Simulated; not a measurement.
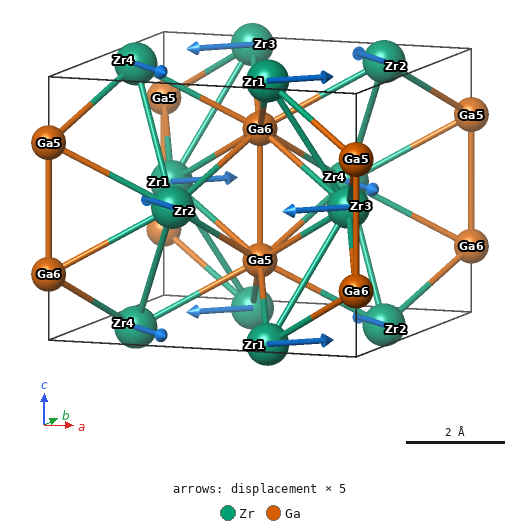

A symmetric starting cell of Zr₂Ga. The blue arrows show how the atoms are displaced (without the part that the change of the cell carries along), magnified 5 times. Besides, the cell is strained by +6.4 % along c and −2.6 % across it (volume +1.1 %). Style: ball-and-stick. Shown: the conventional cell (2 times the calculation's cell), slightly off an axis. Lengths and directions refer to the drawn axes.

Level of theory: DFT r2SCAN, scalar-relativistic, plane waves, PAW. (plane-wave cutoff 500 eV; k-point mesh 8 × 8 × 8; occupations gaussian; smearing width 0.1 eV; no spin polarisation)

Describe the displacements and the computed response.

The Zr atoms are displaced by 0.30 Å relative to the cell: Zr1 0.30 Å along [1 1 0]. No relaxation follows. The starting cell wasn't computed here and needn't be at equilibrium, so the pressure needn't be due to the change alone. Some distances before and after: Zr–Zr 2.928 → 3.449 Å, Ga–Ga 2.719 → 2.894 Å, Zr–Zr 3.269 → 3.122 Å, Ga–Zr 2.880 → 2.789 Å. The space group stays I4/mcm (No. 140). The pressure is 4.6 GPa (not all of it need come from the change, since the unchanged cell can be under pressure at this level too). The principal stresses (compression positive) are 3.6 GPa along c and 5.2 GPa across it. The largest forces, 1.5 eV/Å, act on Zr1, Zr2, Zr3 and Zr4; on Zr1 it points along [−1 −1 0]. The forces point straight back along the displacements (cosine −1.00).

Cost: the r2SCAN single point behind this (6 atoms in its input) needed 21 s of wall time on one thread (processor not recorded). Launch command: `dft run input.yaml --threads 1 --pin off --max-ram 1331MiB --backend cpu --events-out ev --progress --plain --runs-dir out`. The program was a development build.
